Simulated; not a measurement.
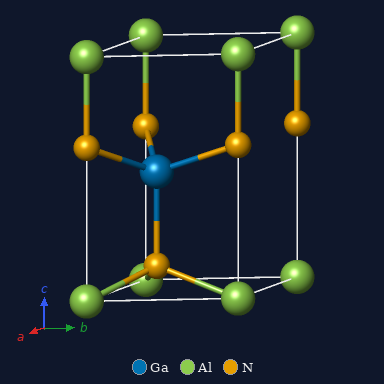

System: AlGaN₂, space group P3m1 (No. 156). The picture shows the cell.

Input of the run:
```
crystal:
  lattice:
    - [3.1452826441, 0.0, 0.0]
    - [-1.572641322, 2.7238946718, 0.0]
    - [0.0, 0.0, 5.09689373]
  atoms:
    - { symbol: Ga, position: [0.6666666667, 0.3333333333, 0.49717421] }
    - { symbol: Al, position: [0.0, 0.0, 0.99926377] }
    - { symbol: "N", position: [0.0, 0.0, 0.62815839] }
    - { symbol: "N", position: [0.6666666667, 0.3333333333, 0.11180364] }
hamiltonian:
  xc: pbe
  pseudopotentials: { kind: paw }
kpoints:
  mp_grid: { grid: [8, 8, 6] }
scf:
  occupations: { method: fixed }
output:
  eigenvalues: true
dielectric:
  method: response
```

Command:
```bash
dft run input.yaml --threads 2 --pin off --max-ram 5632MiB --backend cpu --events-out ev --progress --plain --runs-dir out
```

Method: Born effective charges by linear response at the zone centre, in units of the proton charge, Cartesian axes of the given cell; plane-wave DFT, no spin polarisation. Level: PBE.

| setting | value |
| --- | --- |
| k mesh | 8×8×6 |
| occupations | fixed |
| potentials | built-in PAW |
| wave cutoff | 420 eV |
| density cutoff | 1680 eV |
| program settings | xc grid level 2, xc grid task field_response |

Describe the result: the mean Born effective charge of each atom. The cases: Ga; Al; N 1; N 2.

The largest in size is that of N 1, −2.67 e, and the charges add up to 0.00 e. Al is the most anisotropic: its diagonal components run from 2.51 to 2.83 e.

```
atom  mean Born effective charge (e)  Born charge xx (e)  Born charge zz (e)
  Ga                            2.61               2.625               2.593
  Al                            2.62               2.509               2.831
 N 1                           -2.67              -2.657              -2.700
 N 2                           -2.56              -2.476              -2.724
```

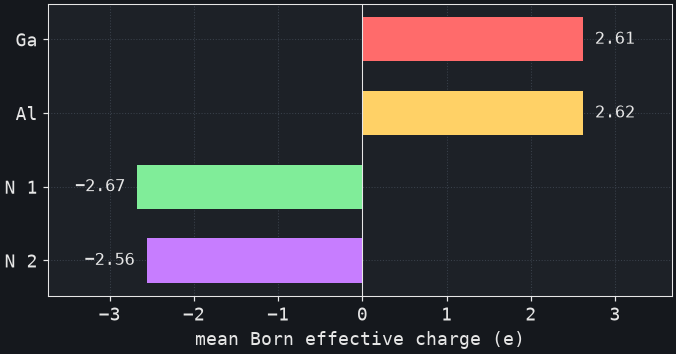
